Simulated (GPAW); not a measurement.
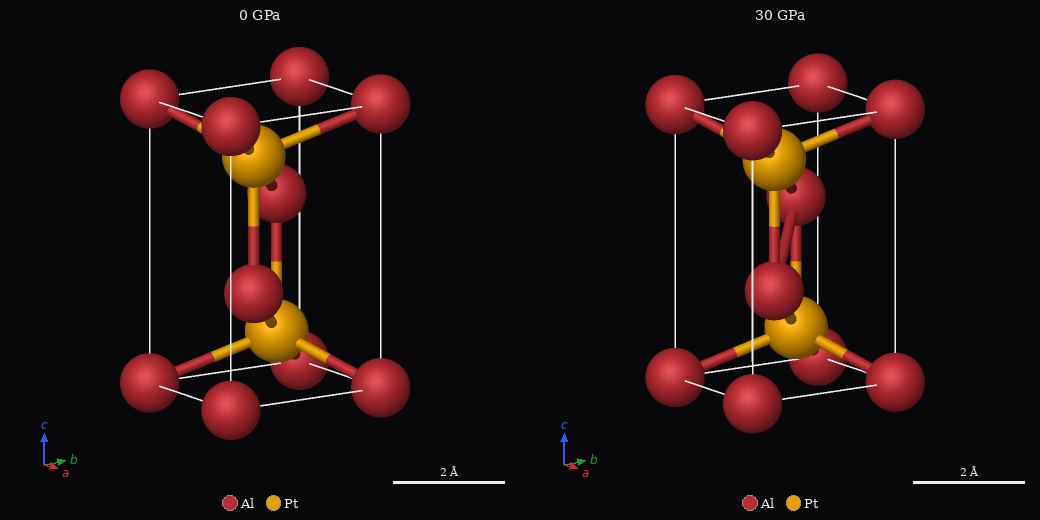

Al3Pt2, space group P-3m1 (No. 164), relaxed (cell and atoms) under a series of hydrostatic pressures; the conventional cell is drawn at the lowest and the highest, to one scale (sticks follow a distance rule). The start was a structure listed in the Materials Project. It needn't be the stable form of this composition.

Alike in all runs: GPAW 26.7.0; functional PBEsol; potentials PAW data sets generated in the run's folder for this functional; cutoff 600 eV; k mesh 5 × 5 × 4 on the run's cell of 5 atoms; occupations fermi-dirac, width 0.05 eV; no spin polarisation; no spin-orbit coupling.

```tsv
pressure (GPa)	volume (Å³/atom)	a (Å)	c (Å)
-0.1	15.952	4.227	5.156
2.0	15.756	4.208	5.137
5.1	15.483	4.182	5.112
10.1	15.096	4.143	5.077
20.0	?	?	?
30.0	13.930	4.027	4.958
```

**What equation of state do the given rows imply, and what volume does it predict for the missing row?**

The fit gives V0 = 15.94 Å³/atom, B0 = 164 GPa and B0′ = 4.5, which puts the volume at 20.0 GPa at 14.46 Å³/atom. The run gave volume 14.457 Å³/atom; a 4.080 Å; c 5.014 Å.

**Which axis yields most up to 30 GPa?**

The a axis: a −4.7 %, c −3.8 %, against −12.7 % in volume.

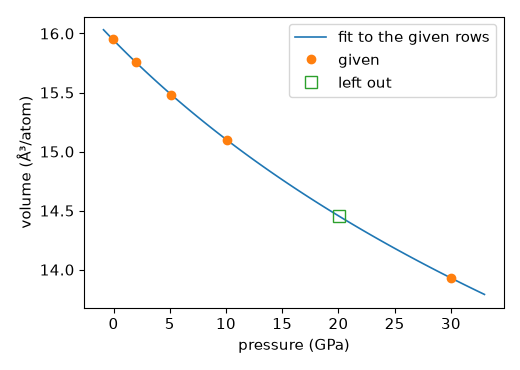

Volume against pressure, with the fit. The structure was kept in its own symmetry, so a change to another phase within this range wouldn't be seen.

Caveat: the grids may change between steps; spin-orbit coupling is left out, which matters for Pt, if less for volumes and forces than for levels.

Time and hardware: 6 timed runs behind this (PBEsol cell relaxation; inputs of 5 atoms) needed 2.4 to 3 min of wall time each (median 2.8 min), on one thread of Intel Xeon Platinum 8375C (Ice Lake). The hosts were shared with other jobs, which can slow a run.
